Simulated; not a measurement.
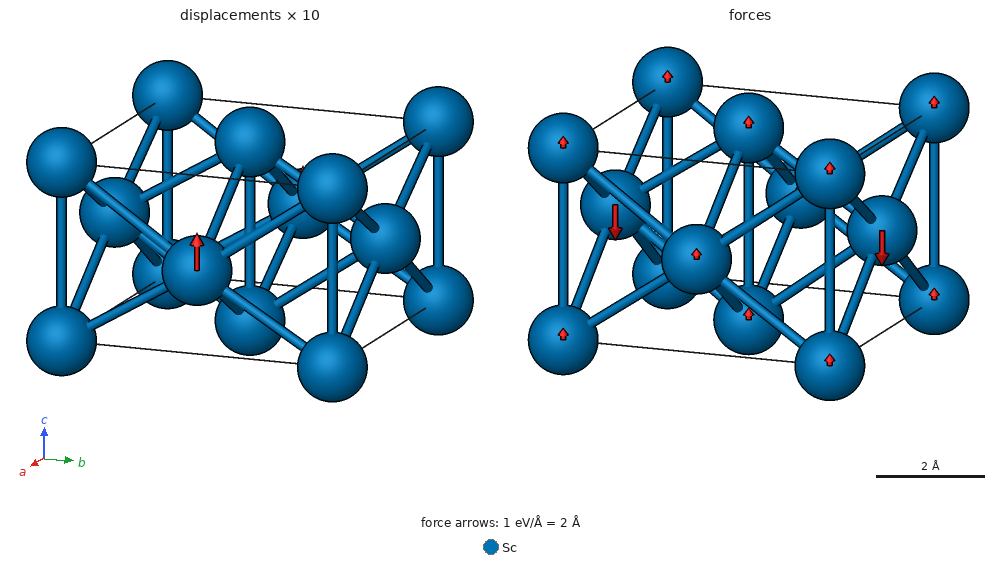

Left: a symmetric starting cell of Sc, with red arrows for the displacements applied to it (without the part that the change of the cell carries along). Right: the displaced structure with the computed forces. Besides, the cell is strained by +7.5 % along c and −1.5 % across it (volume +4.2 %). Style: ball-and-stick. Shown: the cell of the calculation, slightly off an axis.

Computed with an electronic-structure code, DFT PBEsol, scalar-relativistic, plane waves, PAW. (plane-wave cutoff 420 eV; k-point mesh 8 × 8 × 10; occupations gaussian; smearing width 0.1 eV; no spin polarisation)

### Describe the distortion and the response.

A single atom, Sc, is moved by 0.07 Å along +c. No relaxation follows. The starting cell wasn't computed here and needn't be at equilibrium, so the pressure needn't be due to the change alone. The pressure is −4.7 GPa (not all of it need come from the change, since the unchanged cell can be under pressure at this level too). The principal stresses (compression positive) are −4.8 GPa along c and −4.6 GPa across it. The largest force is 0.35 eV/Å, on a Sc atom. The forces have little in common with the displacements (cosine 0.30). Among the bonded contacts that change: Sc–Sc 3.435 → 3.691 Å, Sc–Sc 3.151 → 3.180 to 3.219 Å, Sc–Sc 3.271 → 3.272 to 3.314 Å. The space group (tolerance 0.01 Å) goes from P4/nmm (No. 129) to P4mm (No. 99).

Run time: the PBEsol single point behind this (4 atoms in its input) took 29 s (wall time) on one thread (processor not recorded). Launch command: `dft run input.yaml --threads 1 --pin off --max-ram 1331MiB --backend cpu --events-out ev --progress --plain --runs-dir out`. The program was a development build.
